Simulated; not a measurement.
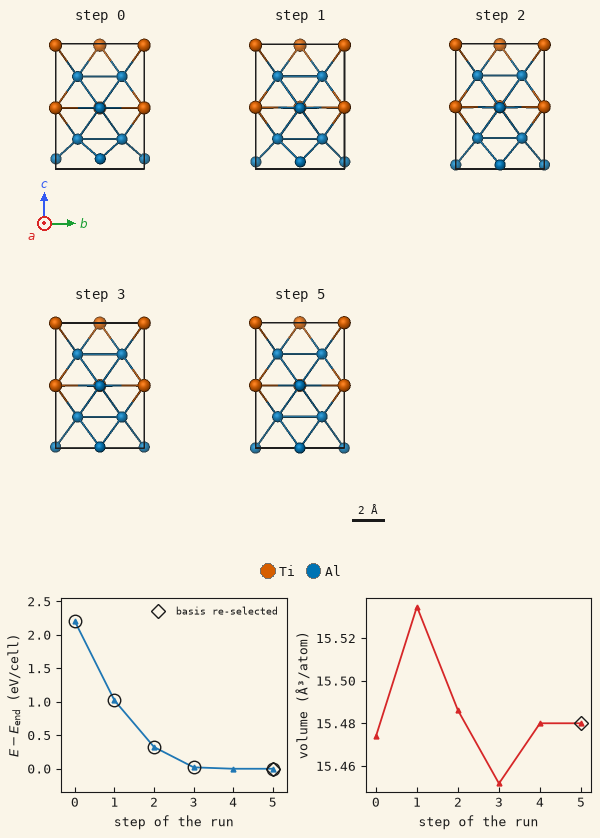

Frames of a relaxation of a crystal of TiAl3 (set up in P1), marked on the history of the run. Style: ball-and-stick. Shown: the larger cell on standard axes (2 times the calculation's cell), along the a axis.

Computed with DFT r2SCAN, scalar-relativistic, plane waves, PAW.

Input file:
```yaml
crystal:
  lattice:
    - [3.95567125, 0.0, 0.0]
    - [0.0, 3.95567125, 0.0]
    - [0.0, 0.0, 7.9113425]
  atoms:
    - { symbol: Ti, position: [0.0021475319, -0.003480999, -0.0116722731] }
    - { symbol: Ti, position: [0.0021475319, -0.003480999, 0.4883277269] }
    - { symbol: Al, position: [0.4849672764, 0.5243669933, 0.0817059118] }
    - { symbol: Al, position: [0.5021475319, 0.496519001, 0.4883277269] }
    - { symbol: Al, position: [0.5021475319, -0.003480999, 0.2383277269] }
    - { symbol: Al, position: [0.5021475319, -0.003480999, 0.7383277269] }
    - { symbol: Al, position: [0.0021475319, 0.496519001, 0.2383277269] }
    - { symbol: Al, position: [0.0021475319, 0.496519001, 0.7383277269] }
basis:
  ecutwfc: 500
kpoints:
  mp_grid: { grid: [8, 8, 4] }
hamiltonian:
  xc: r2scan
scf:
  occupations: { method: gaussian, width: 0.15 }
output:
  forces: true
  stress: true
  eigenvalues: true
relax:
  adjacent_minimum: "off"
  f_tol: 0.01
  max_steps: 80
  cell: { stress_tol: 0.1 }
```

Launched with:
```bash
dft run input.yaml --threads 2 --pin off --max-ram 5120MiB --backend cpu --events-out ev --progress --plain --runs-dir out
```

**Describe the path.**

Al3 moves most: 0.66 Å along [1 0 −3]. By element the largest moves are Al 0.66 Å, Ti 0.09 Å. The cell doesn't change. Among the contacts that change: Al3–Al6 3.427 → 2.798 Å, Al3–Al8 3.403 → 2.798 Å, Al3–Al5 2.242 → 2.796 Å, Al3–Al8 (another image) 3.323 → 2.798 Å. Within 0.06 Å the space group is Cm at the start and Pm-3m at the end; at a tighter tolerance it can be lower. Over 4 accepted moves (5 points after the start) the energy falls by 2.202 eV per cell of the calculation. The largest force component goes from 6.1 to 0.0068 eV/Å. The pressure goes from 6.53 to −0.01 GPa. At 1 point the geometry stayed and the basis and grid were re-selected for the new cell (energy shift of less than 0.05 meV per cell of the calculation at most each time). The run took 5.2 min on 2 threads of Arm Neoverse V2 (shared host), peak memory 0.89 GiB. Energy changes below include the shifts from bases selected anew. From step 0 to 1: Al3 moves most (0.19 Å), volume +0.4 %, energy −1.180 eV per cell of the calculation. From step 1 to 2: Al3 moves most (0.19 Å), volume −0.3 %, energy −0.697 eV per cell of the calculation. From step 2 to 3: Al3 moves most (0.20 Å), volume −0.2 %, energy −0.303 eV per cell of the calculation. From step 3 to 5: Al3 moves most (0.07 Å), volume +0.2 %, energy −21.6 meV per cell of the calculation.
